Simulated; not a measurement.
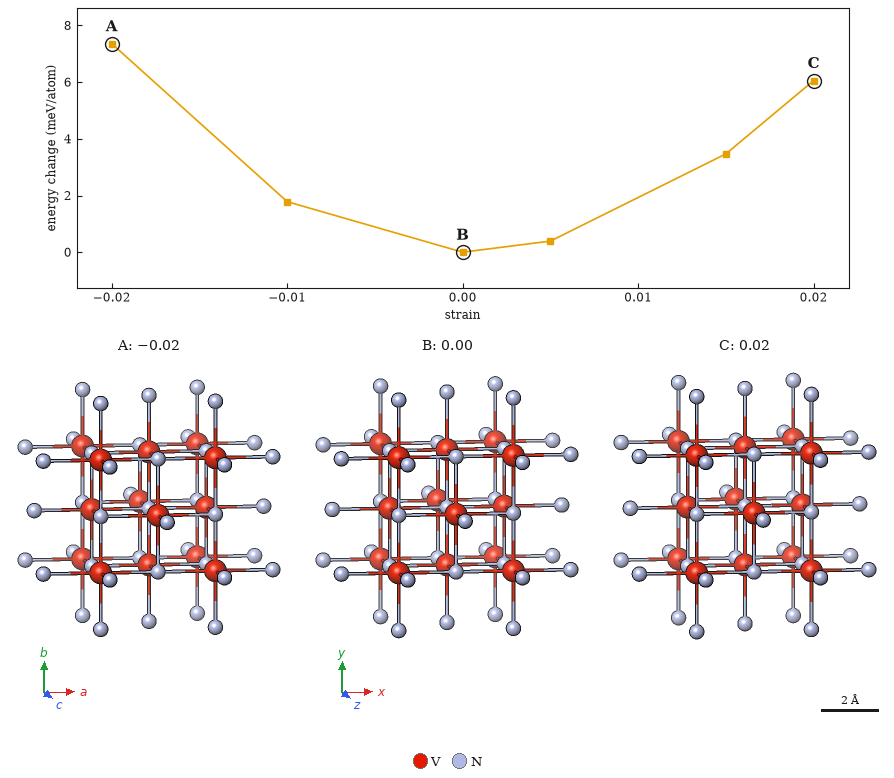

A scan of solid VN (Fm-3m): the cell is strained along y alone, with the atoms kept at their fractional coordinates. x, y and z are the Cartesian axes of the input. The lettered frames are marked on the plot. A ball-and-stick model of the conventional cell (4 times the calculation's cell), seen along the c axis, with a slight tilt. Lengths and directions refer to the drawn axes.

Method: DFT PBE, scalar-relativistic, plane waves, PAW. Set-up: plane-wave cutoff 420 eV; k-point mesh 26 × 26 × 26; occupations gaussian; smearing width 0.15 eV; no spin polarisation. Energies (free energies at the smearing named) are counted from the relaxed crystal.

Read off the main features of the energy profile.

The lowest computed point lies at the strain 0.00 (0.00 meV/atom). The curvature at zero strain, (1/V) d²E/dε², is about 620 GPa; it is C₂₂ with clamped ions. The distortion takes the space group from Fm-3m to I4/mmm. At the strain −0.02 the cell of the drawing goes b 4.117 → 4.034 Å.

Cost: 6 of the runs behind this (PBE single point; inputs of 2 atoms) took 5.6 to 45 s of wall time each (median 18 s), on one thread of Intel Xeon Platinum 8488C (Sapphire Rapids). The hosts were shared with other jobs. The program was a development build.
